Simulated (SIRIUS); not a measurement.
# BN (P1) in SIRIUS: convergence with wave cutoff

Aim: find how far wave cutoff must go before the results for BN settle, at PBE. This setting moves, with any that are tied to it; all else stays.

Program: SIRIUS 7.10.0. These are calculated values, not measurements. Logs are shortened: lines on timing, memory, paths and dates and some standing lists are left out, and cuts for length are marked. The log counts tension as positive stress, the text compression.

**1. The cell of the first run**

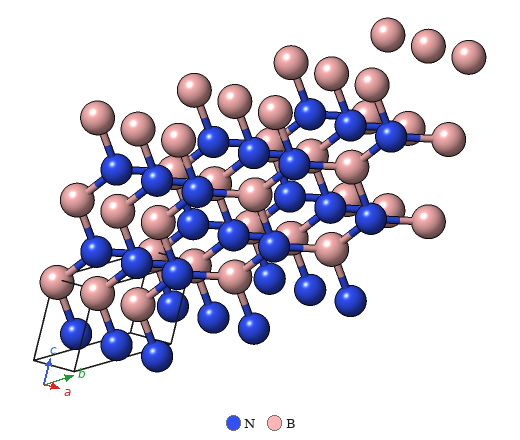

The structure, seen slightly off an axis (nitrogen blue, boron pink).

The cell is a database's computed one.

The cell isn't the ideal one: atoms moved at random, drawn with an rms of 0.15 Å.

**2. With wave cutoff 287.9 eV**

sirius.json

```json
{
  "control": {
    "processing_unit": "cpu",
    "verbosity": 2,
    "num_bands_to_print": 10,
    "print_forces": true,
    "print_stress": true
  },
  "parameters": {
    "electronic_structure_method": "pseudopotential",
    "xc_functionals": ["XC_GGA_X_PBE", "XC_GGA_C_PBE"],
    "gk_cutoff": 4.6,
    "pw_cutoff": 9.2,
    "ngridk": [7, 7, 7],
    "shiftk": [0, 0, 0],
    "smearing": "gaussian",
    "smearing_width": 0.0018374661,
    "num_bands": 10,
    "num_mag_dims": 0,
    "num_dft_iter": 100,
    "energy_tol": 1e-08,
    "density_tol": 1e-06
  },
  "iterative_solver": {
    "type": "davidson",
    "min_tolerance": 1e-10
  },
  "mixer": {
    "type": "anderson",
    "beta": 0.7,
    "max_history": 8
  },
  "settings": {
    "tol_ne": 1e-10
  },
  "unit_cell": {
    "lattice_vectors": [
      [0.0, 0.707106781187, 0.707106781187],
      [0.707106781187, 0.0, 0.707106781187],
      [0.707106781187, 0.707106781187, 0.0]
    ],
    "lattice_vectors_scale": 4.8452022309,
    "atom_coordinate_units": "lattice",
    "atom_types": ["N", "B"],
    "atom_files": {
      "N": "N.json",
      "B": "B.json"
    },
    "atoms": {
      "N": [
        [0.198503, 0.304037, 0.246582]
      ],
      "B": [
        [0.057101, 0.018786, -0.048783]
      ]
    }
  }
}
```

Potentials or basis: SPMS 1.0 PBE (norm-conserving).

Command:

```console
> upf_to_json 07_N_5_1.2_1.4_pbe_n_v1.0.upf
> upf_to_json 05_B_3_1.5_1.7_pbe_n_v1.0.upf
> OMP_NUM_THREADS=1 sirius.scf --input=sirius.json --output=out.json --task=0
```

Output:

```text
[info] SIRIUS version : 7.10.0
[info] number of MPI ranks           : 1
[info] MPI grid                      : 1 1
[info] maximum number of OMP threads : 1
[fft] FFT context for density and potential
[fft] =====================================
[fft]   comm size                             : 1
[fft]   plane wave cutoff                     : 9.2
[fft]   grid size                             : 18 18 18   total : 5832
[fft]   grid limits                           : -8 9   -8 9   -8 9
[fft]   number of G-vectors within the cutoff : 534
[fft]   local number of G-vectors             : 534
[fft]   number of G-shells                    : 47
[fft] FFT context for coarse grid
[fft] =====================================
[fft]   comm size                             : 1
[fft]   plane wave cutoff                     : 9.2
[fft]   grid size                             : 18 18 18   total : 5832
[fft]   grid limits                           : -8 9   -8 9   -8 9
[fft]   number of G-vectors within the cutoff : 534
[fft]   local number of G-vectors             : 534
[fft]   number of G-shells                    : 47
[unit cell] lattice vectors
[unit cell]   a1 :       0.0000000000      3.4260753537      3.4260753537
[unit cell]   a2 :       3.4260753537      0.0000000000      3.4260753537
[unit cell]   a3 :       3.4260753537      3.4260753537      0.0000000000
[unit cell] reciprocal lattice vectors
[unit cell]   b1 :      -0.9169654282      0.9169654282      0.9169654282
[unit cell]   b2 :       0.9169654282     -0.9169654282      0.9169654282
[unit cell]   b3 :       0.9169654282      0.9169654282     -0.9169654282
[unit cell] unit cell volume :        80.43049244 [a.u.^3]
[unit cell] 1/sqrt(omega)    :         0.11150379
[unit cell] MT volume        :         0.00000000 ( 0.00%)
[unit cell] IT volume        :        80.43049244 (100.00%)
[unit cell] number of atom types : 2
[unit cell] type id : 0 symbol :  N mt_radius :  10.650000 num_atoms : 1
[unit cell] type id : 1 symbol :  B mt_radius :  15.250000 num_atoms : 1
[unit cell] total number of atoms : 2
[unit cell] number of symmetry classes : 2
[unit cell] number of PAW atoms : 0
[unit cell] atom id  type id  class id             position                      vector_field
[unit cell] ------------------------------------------------------------------------------------------
[unit cell]      0        0        0      0.19850   0.30404   0.24658      0.00000   0.00000   0.00000
[unit cell]      1        1        1      0.05710   0.01879  -0.04878      0.00000   0.00000   0.00000
[unit cell] atom id         position (Cartesian, a.u.)
[unit cell] ---------------------------------------------
[unit cell]      0       1.886462    1.524895    1.721740
[unit cell]      1      -0.102772    0.028498    0.259995
[unit cell] class id : 0 atom id : 0
[unit cell] class id : 1 atom id : 1
[unit cell] minimum bond length:     2.815115
[unit cell] total number of pseudo wave-functions: 8
[sym] space group number   : 1
[sym] international symbol : P1
[sym] Hall symbol          : P 1
[sym] space group transformation matrix :
[sym]  -1.0000 -1.0000 -1.0000
[sym]   1.0000  0.0000  0.0000
[sym]   0.0000  0.0000  1.0000
[sym] space group origin shift :
[sym]   0.0000  0.0000  0.0000
[sym] number of space group operations  : 1
[sym] number of magnetic group operations : 1
[sym] metric tensor error: 0.0000e+00
[sym] rotation matrix error: 3.5976e-17
[... 290 lines left out ...]
[diagonalize] ik:    3   -0.209417    0.079954    0.334920    0.351511    0.790396    0.797144    0.817963    0.989159    1.330233    1.471282
[diagonalize] ik:    4   -0.324633    0.318525    0.380593    0.487830    0.732036    0.794842    0.845414    0.893711    1.268456    1.297657
[diagonalize] ...
[diagonalize] ik:  167   -0.156720    0.114976    0.202057    0.273936    0.673543    0.827974    1.038937    1.163087    1.216637    1.435076
[diagonalize] ik:  168   -0.146093    0.103914    0.183627    0.297630    0.612489    0.785725    1.133792    1.147401    1.251934    1.436238
[diagonalize] ik:  169   -0.156777    0.115760    0.201379    0.273926    0.673194    0.826941    1.039202    1.162472    1.221086    1.430514
[diagonalize] ik:  170   -0.177649    0.083898    0.227417    0.321136    0.729553    0.882930    0.978253    1.118409    1.152407    1.386284
[diagonalize] ik:  171   -0.186517    0.046312    0.269597    0.398738    0.723030    0.875266    0.947055    1.083560    1.201843    1.387898
[find] Charges and magnetic moments
[find] --------------------------------------------------------------------------------
[find] total charge          : 8.000000
[find] Energy
[find] --------------------------------------------------------------------------------
[find] valence_eval_sum               :       1.05653192
[find] <rho|V^{XC}>                   :      -4.85416560
[find] <rho|E^{XC}>                   :      -4.27855425
[find] <mag|B^{XC}>                   :       0.00000000
[find] <rho|V^{H}>                    :       3.09273867
[find] one-electron contribution      :       2.81795885 (Ha),       5.63591771 (Ry)
[find] hartree contribution           :       1.54636933
[find] xc contribution                :      -4.27855425
[find] ewald contribution             :     -13.08683343
[find] PAW contribution               :       0.00000000
[find] smearing (-TS)                 :      -0.00000000
[find] SCF correction                 :      -0.00000000
[find] Total energy                   :     -13.00105950 (Ha),     -26.00211899 (Ry)
[find] Free energy (E-TS)             :     -13.00105950 (Ha),     -26.00211899 (Ry)
[find] band gap (eV)                  :       2.26578670
[find] Efermi                         :       0.56827107
[find] iteration : 11, RMS : 8.975828594855e-10, energy difference : -5.950795411991e-13
[find] Hartree energy of density residual : 5.591104706678e-18
[find] bands are converged : true
[find] iterative solver converged : true
[find] converged after 12 SCF iterations!
[find] Charges and magnetic moments
[find] --------------------------------------------------------------------------------
[find] total charge          : 8.000000
[find] Energy
[find] --------------------------------------------------------------------------------
[find] valence_eval_sum               :       1.05653192
[find] <rho|V^{XC}>                   :      -4.85416560
[find] <rho|E^{XC}>                   :      -4.27855425
[find] <mag|B^{XC}>                   :       0.00000000
[find] <rho|V^{H}>                    :       3.09273867
[find] one-electron contribution      :       2.81795885 (Ha),       5.63591771 (Ry)
[find] hartree contribution           :       1.54636933
[find] xc contribution                :      -4.27855425
[find] ewald contribution             :     -13.08683343
[find] PAW contribution               :       0.00000000
[find] smearing (-TS)                 :      -0.00000000
[find] SCF correction                 :      -0.00000000
[find] Total energy                   :     -13.00105950 (Ha),     -26.00211899 (Ry)
[find] Free energy (E-TS)             :     -13.00105950 (Ha),     -26.00211899 (Ry)
[find] band gap (eV)                  :       2.26578670
[find] Efermi                         :       0.56827107
[ground_state] === stress tensor components [kbar] ===
[ground_state] === stress_kin ===
[ground_state] -20346.191018  396.819921  350.316726
[ground_state]   396.819921-20318.932491 -430.690656
[ground_state]   350.316726 -430.690656-20334.129890
[ground_state] === stress_har ===
[ground_state] -1875.930338 -331.318189 -282.333198
[ground_state]  -331.318189-1895.832924  366.553229
[ground_state]  -282.333198  366.553229-1884.766891
[ground_state] === stress_ewald ===
[ground_state] 16081.975124-2615.131232-2182.873936
[ground_state] -2615.13123215821.842618 2922.405486
[ground_state] -2182.873936 2922.40548615967.074344
[ground_state] === stress_vloc ===
[ground_state]  1599.282048 2550.286902 2148.814478
[ground_state]  2550.286902 1829.228680-2837.384055
[ground_state]  2148.814478-2837.384055 1701.032986
[ground_state] === stress_xc ===
[ground_state]  2255.306976  -12.589132  -10.575738
[ground_state]   -12.589132 2254.126774   14.029694
[ground_state]   -10.575738   14.029694 2254.786746
[ground_state] === stress_core ===
[ground_state]  2231.822244   10.403466    8.745394
[ground_state]    10.403466 2233.110450  -11.589268
[ground_state]     8.745394  -11.589268 2232.386903
[ground_state] === stress_nonloc ===
[ground_state]  1518.533374  -36.800969  -36.281991
[ground_state]   -36.800969 1516.607166   37.669147
[ground_state]   -36.281991   37.669147 1517.615404
[ground_state] === stress_us_nl ===
[ground_state]  1518.533374  -36.800969  -36.281991
[ground_state]   -36.800969 1516.607166   37.669147
[ground_state]   -36.281991   37.669147 1517.615404
[ground_state] === stress_total ===
[ground_state]  1464.798411  -38.329232   -4.188264
[ground_state]   -38.329232 1440.150273   60.993577
[ground_state]    -4.188264   60.993577 1453.999602
[ground_state] ==== total Forces in Ha/bohr =====
[ground_state] atom:    0, force:      -0.0540643      0.0214564      0.0412630
[ground_state] atom:    1, force:       0.0538621     -0.0214141     -0.0411494
[ground_state] ==== ultrasoft contribution from Qij =====
[ground_state] atom:    0, force:       0.0000000      0.0000000      0.0000000
[ground_state] atom:    1, force:       0.0000000      0.0000000      0.0000000
[ground_state] ==== non-local contribution from Beta-projector =====
[ground_state] atom:    0, force:      -0.0258964      0.0121822      0.0204209
[ground_state] atom:    1, force:       0.0682554     -0.0338252     -0.0546924
[ground_state] ==== contribution from local potential =====
[ground_state] atom:    0, force:       0.0823400     -0.0285764     -0.0616375
[ground_state] atom:    1, force:      -0.1239574      0.0496150      0.0952237
[ground_state] ==== contribution from core density =====
[ground_state] atom:    0, force:       0.0014849     -0.0008128     -0.0012463
[ground_state] atom:    1, force:      -0.0024288      0.0014595      0.0020452
[ground_state] ==== Ewald forces from ions =====
[ground_state] atom:    0, force:      -0.1119929      0.0386634      0.0837260
[ground_state] atom:    1, force:       0.1119929     -0.0386634     -0.0837260
[~DFT_ground_state] local op. applied: 46717
[~DFT_ground_state] evp. work count: 18916.9
[~DFT_ground_state] number of iterative solver steps: 5360
```

Wall time 9.2 s (1 thread of Arm Neoverse V1, shared host); peak memory 0.13 GiB.

Results:

| Item | Value |
| --- | --- |
| Free energy | -353.7769 eV |
| Pressure | -145.3 GPa |
| Largest force | 3.667 eV/Å |
| Band gap on the k mesh | 2.27 eV |

**3. With wave cutoff 414.6 eV**

sirius.json: that of step 2 with these lines changed.

```diff
@@ -11,4 +11,4 @@
     "xc_functionals": ["XC_GGA_X_PBE", "XC_GGA_C_PBE"],
-    "gk_cutoff": 4.6,
-    "pw_cutoff": 9.2,
+    "gk_cutoff": 5.52,
+    "pw_cutoff": 11.04,
     "ngridk": [7, 7, 7],
@@ -37,7 +37,6 @@
     "lattice_vectors": [
-      [0.0, 0.707106781187, 0.707106781187],
-      [0.707106781187, 0.0, 0.707106781187],
-      [0.707106781187, 0.707106781187, 0.0]
+      [0.0, 3.426075353673, 3.426075353673],
+      [3.426075353673, 0.0, 3.426075353673],
+      [3.426075353673, 3.426075353673, 0.0]
     ],
-    "lattice_vectors_scale": 4.8452022309,
     "atom_coordinate_units": "lattice",
```

Potentials or basis: SPMS 1.0 PBE (norm-conserving).

Command:

```console
> upf_to_json 07_N_5_1.2_1.4_pbe_n_v1.0.upf
> upf_to_json 05_B_3_1.5_1.7_pbe_n_v1.0.upf
> OMP_NUM_THREADS=1 sirius.scf --input=sirius.json --output=out.json --task=0
```

It took 9.7 s on 1 thread of Arm Neoverse V1, shared host; peak memory 0.15 GiB.

What came out:

* Free energy: -359.8406 eV
* Pressure: -103.9 GPa
* Largest force: 2.630 eV/Å
* Band gap on the k mesh: 2.95 eV

**4. With wave cutoff 564.3 eV**

sirius.json: that of step 3 with these lines changed.

```diff
@@ -11,4 +11,4 @@
     "xc_functionals": ["XC_GGA_X_PBE", "XC_GGA_C_PBE"],
-    "gk_cutoff": 5.52,
-    "pw_cutoff": 11.04,
+    "gk_cutoff": 6.44,
+    "pw_cutoff": 12.88,
     "ngridk": [7, 7, 7],
```

Command:

```console
> upf_to_json 07_N_5_1.2_1.4_pbe_n_v1.0.upf
> upf_to_json 05_B_3_1.5_1.7_pbe_n_v1.0.upf
> OMP_NUM_THREADS=1 sirius.scf --input=sirius.json --output=out.json --task=0
```

Run time: 18 s. Hardware: 1 thread of Arm Neoverse V1, shared host; peak memory 0.18 GiB.

Results:

| Property | Result |
| --- | --- |
| Free energy | -362.9289 eV |
| Pressure | -44.5 GPa |
| Largest force | 3.021 eV/Å |
| Band gap on the k mesh | 2.81 eV |

**5. With wave cutoff 737 eV**

sirius.json: that of step 4 with these lines changed.

```diff
@@ -11,4 +11,4 @@
     "xc_functionals": ["XC_GGA_X_PBE", "XC_GGA_C_PBE"],
-    "gk_cutoff": 6.44,
-    "pw_cutoff": 12.88,
+    "gk_cutoff": 7.36,
+    "pw_cutoff": 14.72,
     "ngridk": [7, 7, 7],
@@ -37,6 +37,7 @@
     "lattice_vectors": [
-      [0.0, 3.426075353673, 3.426075353673],
-      [3.426075353673, 0.0, 3.426075353673],
-      [3.426075353673, 3.426075353673, 0.0]
+      [0.0, 0.707106781187, 0.707106781187],
+      [0.707106781187, 0.0, 0.707106781187],
+      [0.707106781187, 0.707106781187, 0.0]
     ],
+    "lattice_vectors_scale": 4.8452022309,
     "atom_coordinate_units": "lattice",
```

Command:

```console
> upf_to_json 07_N_5_1.2_1.4_pbe_n_v1.0.upf
> upf_to_json 05_B_3_1.5_1.7_pbe_n_v1.0.upf
> OMP_NUM_THREADS=1 sirius.scf --input=sirius.json --output=out.json --task=0
```

Run time: 21 s. Hardware: 1 thread of Arm Neoverse V1, shared host; peak memory 0.21 GiB.

Results:

| Quantity | Value |
| --- | --- |
| Free energy | -363.9252 eV |
| Pressure | -5.6 GPa |
| Largest force | 2.836 eV/Å |
| Band gap on the k mesh | 2.95 eV |

**6. With wave cutoff 932.8 eV**

sirius.json: that of step 5 with these lines changed.

```diff
@@ -11,4 +11,4 @@
     "xc_functionals": ["XC_GGA_X_PBE", "XC_GGA_C_PBE"],
-    "gk_cutoff": 7.36,
-    "pw_cutoff": 14.72,
+    "gk_cutoff": 8.28,
+    "pw_cutoff": 16.56,
     "ngridk": [7, 7, 7],
@@ -37,7 +37,6 @@
     "lattice_vectors": [
-      [0.0, 0.707106781187, 0.707106781187],
-      [0.707106781187, 0.0, 0.707106781187],
-      [0.707106781187, 0.707106781187, 0.0]
+      [0.0, 3.426075353673, 3.426075353673],
+      [3.426075353673, 0.0, 3.426075353673],
+      [3.426075353673, 3.426075353673, 0.0]
     ],
-    "lattice_vectors_scale": 4.8452022309,
     "atom_coordinate_units": "lattice",
```

Potentials or basis: SPMS 1.0 PBE (norm-conserving).

Command:

```console
> upf_to_json 07_N_5_1.2_1.4_pbe_n_v1.0.upf
> upf_to_json 05_B_3_1.5_1.7_pbe_n_v1.0.upf
> OMP_NUM_THREADS=1 sirius.scf --input=sirius.json --output=out.json --task=0
```

It took 37 s on 1 thread of Arm Neoverse V1, shared host; peak memory 0.27 GiB.

It converged, with:

- Free energy: -364.0929 eV
- Pressure: 6.9 GPa
- Largest force: 2.852 eV/Å
- Band gap on the k mesh: 2.96 eV

**7. With wave cutoff 1151.6 eV**

sirius.json: that of step 6 with these lines changed.

```diff
@@ -11,4 +11,4 @@
     "xc_functionals": ["XC_GGA_X_PBE", "XC_GGA_C_PBE"],
-    "gk_cutoff": 8.28,
-    "pw_cutoff": 16.56,
+    "gk_cutoff": 9.2,
+    "pw_cutoff": 18.4,
     "ngridk": [7, 7, 7],
```

Command:

```console
> upf_to_json 07_N_5_1.2_1.4_pbe_n_v1.0.upf
> upf_to_json 05_B_3_1.5_1.7_pbe_n_v1.0.upf
> OMP_NUM_THREADS=1 sirius.scf --input=sirius.json --output=out.json --task=0
```

Run time: 32 s. Hardware: 1 thread of Arm Neoverse V1, shared host; peak memory 0.31 GiB.

It converged, with:

```yaml
Free_energy: -364.1039 eV
Pressure: 8.6 GPa
Largest_force: 2.851 eV/Å
Band_gap_on_the_k_mesh: 2.96 eV
```

**8. With wave cutoff 1523 eV**

sirius.json: that of step 7 with these lines changed.

```diff
@@ -11,4 +11,4 @@
     "xc_functionals": ["XC_GGA_X_PBE", "XC_GGA_C_PBE"],
-    "gk_cutoff": 9.2,
-    "pw_cutoff": 18.4,
+    "gk_cutoff": 10.58,
+    "pw_cutoff": 21.16,
     "ngridk": [7, 7, 7],
```

Command:

```console
> upf_to_json 07_N_5_1.2_1.4_pbe_n_v1.0.upf
> upf_to_json 05_B_3_1.5_1.7_pbe_n_v1.0.upf
> OMP_NUM_THREADS=1 sirius.scf --input=sirius.json --output=out.json --task=0
```

Wall time 62 s (1 thread of Arm Neoverse V1, shared host); peak memory 0.43 GiB.

The run converged. Its results:

```
Free energy            : -364.1043 eV
Pressure               : 8.6 GPa
Largest force          : 2.851 eV/Å
Band gap on the k mesh : 2.96 eV
```

**9. With wave cutoff 1946.2 eV**

sirius.json: that of step 8 with these lines changed.

```diff
@@ -11,4 +11,4 @@
     "xc_functionals": ["XC_GGA_X_PBE", "XC_GGA_C_PBE"],
-    "gk_cutoff": 10.58,
-    "pw_cutoff": 21.16,
+    "gk_cutoff": 11.96,
+    "pw_cutoff": 23.92,
     "ngridk": [7, 7, 7],
```

Potentials or basis: SPMS 1.0 PBE (norm-conserving).

Command:

```console
> upf_to_json 07_N_5_1.2_1.4_pbe_n_v1.0.upf
> upf_to_json 05_B_3_1.5_1.7_pbe_n_v1.0.upf
> OMP_NUM_THREADS=1 sirius.scf --input=sirius.json --output=out.json --task=0
```

Run time: 88 s. Hardware: 1 thread of Arm Neoverse V1, shared host; peak memory 0.54 GiB.

The run converged. Its results:

```yaml
Free_energy: -364.1045 eV
Pressure: 8.6 GPa
Largest_force: 2.851 eV/Å
Band_gap_on_the_k_mesh: 2.96 eV
```

**10. Summary**

| wave cutoff | energy less the tightest run, at zero smearing (meV/atom) | pressure (GPa) | largest force (eV/Å) | gap on the mesh (eV) | SCF cycles | CPU time (s) | peak memory (GiB) |
| --- | --- | --- | --- | --- | --- | --- | --- |
| 287.9 eV | 5163.81 | -145.30 | 3.667 | 2.266 | 12 | 9.2 | 0.13 |
| 414.6 eV | 2131.92 | -103.88 | 2.630 | 2.952 | 14 | 9.7 | 0.15 |
| 564.3 eV | 587.79 | -44.51 | 3.021 | 2.813 | 15 | 18 | 0.18 |
| 737 eV | 89.63 | -5.56 | 2.836 | 2.948 | 15 | 21 | 0.21 |
| 932.8 eV | 5.78 | 6.95 | 2.852 | 2.956 | 16 | 37 | 0.27 |
| 1151.6 eV | 0.28 | 8.61 | 2.851 | 2.958 | 16 | 32 | 0.31 |
| 1523 eV | 0.08 | 8.61 | 2.851 | 2.958 | 16 | 62 | 0.43 |
| 1946.2 eV | 0.00 | 8.60 | 2.851 | 2.958 | 16 | 88 | 0.54 |

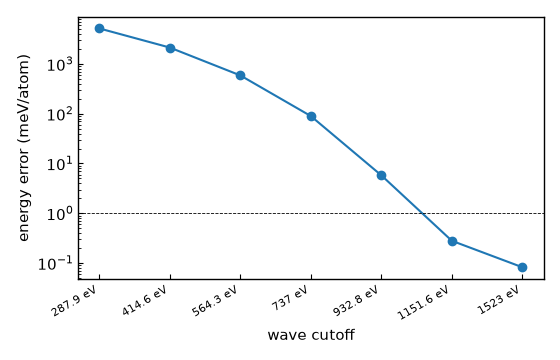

Size of the energy error against the tightest run, which is left out; errors under 0.01 meV/atom are drawn at 0.01, and the dashed line marks 1 meV/atom.

Against the tightest run, the energy stays within 1 meV/atom from 1151.6 eV on; the pressure stays within 0.1 GPa from 1151.6 eV on; the largest force stays within 0.005 eV/Å from 932.8 eV on; the gap on the mesh stays within 0.01 eV from 737 eV on. The tightest run that finished is the yardstick and may itself not be fully converged.

Caveats: all runs use coarse meshes; an odd mesh through Γ misses points on the zone boundary, where band edges often lie.
